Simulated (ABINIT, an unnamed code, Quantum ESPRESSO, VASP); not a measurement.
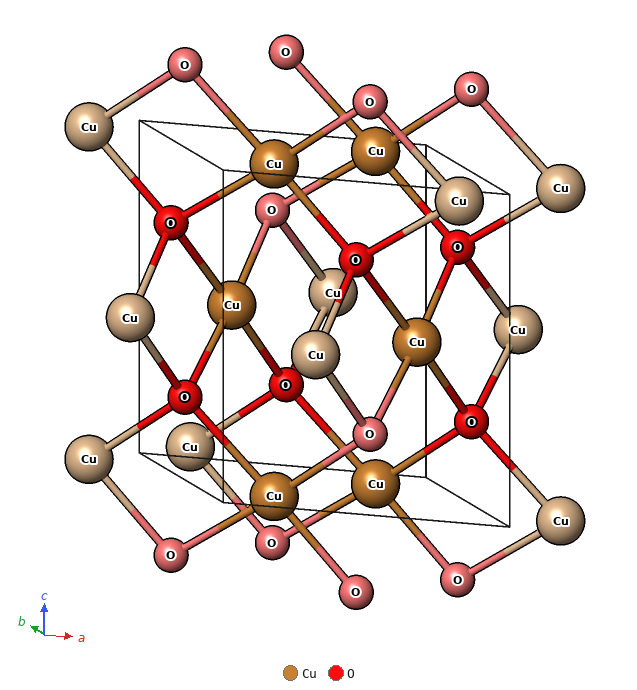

CuO, space group Cc (No. 9), a = 4.689 Å, b = 3.427 Å, c = 5.132 Å, α = 90.00°, β = 99.65°, γ = 90.00° (10.16 Å³/atom). Drawn in the ball-and-stick manner and seen slightly off an axis. The conventional unit cell is outlined; an atom on or near a face, edge or corner is repeated at each equivalent position. Outside the box, the atoms bonded to those within are drawn, in fainter colours. The cell is a structure as deposited in the Crystallography Open Database.

The cell was scaled uniformly, at fixed shape and fractional positions, in five programs or potential sets. Alike in all runs: functional PBE; k mesh 10 × 10 × 5 on the run's cell of 4 atoms; occupations fermi-dirac, width 0.05 eV; no spin polarisation; no spin-orbit coupling.

Energies from ABINIT (JTH PAW PBE v2.0):

| volume (Å³/atom) | E − E(lowest point) (meV/atom) |
| --- | --- |
| 9.553 | 53.29 |
| 9.756 | 31.82 |
| 9.959 | 16.37 |
| 10.163 | 6.29 |
| 10.366 | 1.00 |
| 10.569 | 0.00 |
| 10.772 | 2.85 |

> What equilibrium volume and bulk modulus do these points give?

V0 = 10.52 Å³/atom, B0 = 161 GPa and B0′ = 4.7. V0 lies 3.5 % above the volume of the cell as given.

The same fit in all programs:

| program | V0 (Å³/atom) | B0 (GPa) | B0′ |
| --- | --- | --- | --- |
| ABINIT (JTH PAW PBE v2.0) | 10.52 | 161 | 4.7 |
| unnamed-code LAPW (all-electron) | 10.50 | 161 | 4.7 |
| unnamed code (unnamed-code PAW soft_1) | 10.51 | 161 | 4.7 |
| VASP (PBE potentials, release 64 Cu, O) | ? | ? | ? |
| Quantum ESPRESSO (SSSP 1.3 efficiency) | 10.51 | 162 | 4.7 |

> What does VASP (PBE potentials, release 64 Cu, O) give?

V0 = 10.55 Å³/atom, B0 = 160 GPa and B0′ = 4.7. The other rows span 10.50 to 10.52 Å³/atom and 161 to 162 GPa.

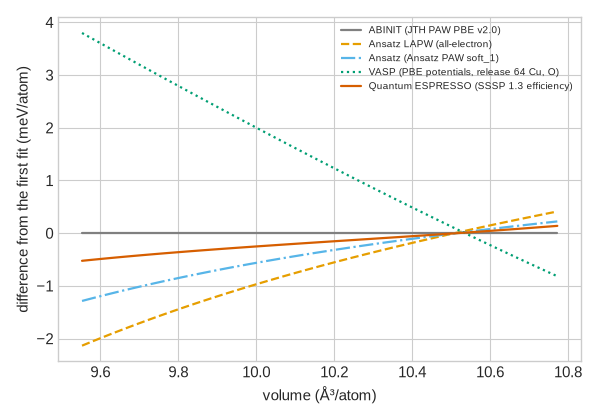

Each fitted curve, counted from its own minimum, less that of ABINIT (JTH PAW PBE v2.0). With one functional throughout, the spread comes from potentials, basis sets and numerical settings; B0′ is uncertain by a few tenths over so narrow a range.

Caveat: the cell was scaled at fixed shape and fractional positions, which overstates the stiffness of a crystal with free parameters, most of all of layers and chains; the run has no spin polarisation, though such a crystal can be magnetic.

Wall time of the runs with 4 atoms in the input: PBE equation of state in the unnamed code (2 runs), 78 s to 9.7 min each on 1 to 2 threads. The hosts were shared with other jobs. The unnamed code was a development build. Quantum ESPRESSO was version 7.5.
